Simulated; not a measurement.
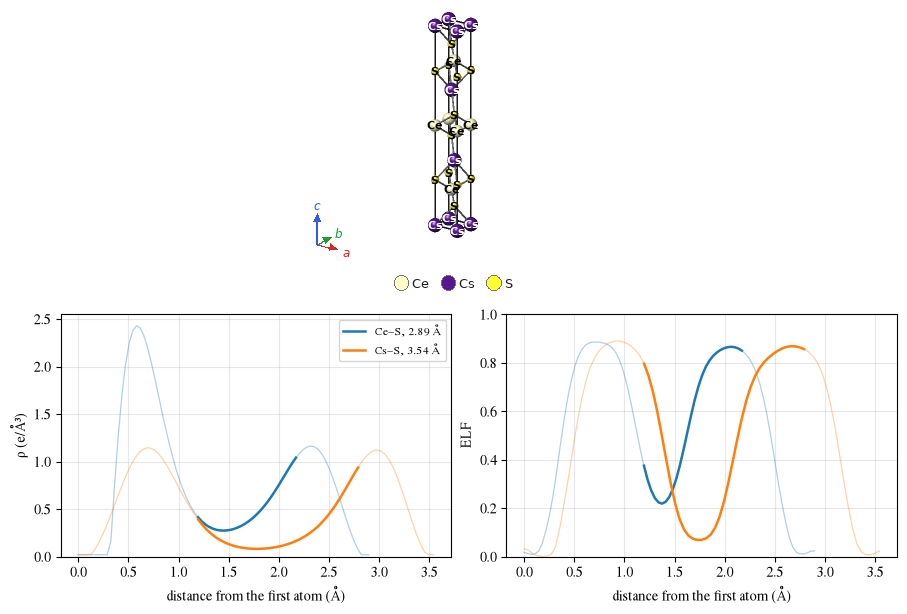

*CsCeS$_{2}$. Valence charge density (pseudo) and electron localisation function along straight lines between neighbouring atoms. Thin, pale parts lie inside the atomic spheres. The structure is drawn too.*

Space group R-3m; a structure from a database of computed crystals, not necessarily the ambient phase; the SCF solution may not be the lowest one; no Hubbard U on the f states and no spin–orbit coupling; spin-polarised.

Method: Kohn-Sham DFT of a periodic cell, PBE, built-in PAW.

In a PAW calculation such maps are meaningful between the atoms, not at the nuclei.

What can be read from the curves?

Answer. Ce–S (2.89 Å): ρ is about 0.27 e/Å³ halfway; the ELF peaks at about 0.85 in the valence shell of S, 0.8 Å from its nucleus, and drops to about 0.20 between the two atoms: no localised pair shows between them.
Cs–S (3.54 Å): the density is about 0.08 e/Å³ at the midpoint; the ELF is about 0.05 at the midpoint: an ionic contact with no shared pair.

Cost: the PBE single point behind this (4 atoms in its input) took 23 s on 2 threads of Intel Xeon at 2.7 GHz, with a peak memory of 0.62 GiB. Launch command: `dft run input.yaml --threads 2 --pin off --max-ram 5120MiB --backend cpu --events-out ev --progress --plain --runs-dir out`. The host was shared, and the program was a development build.
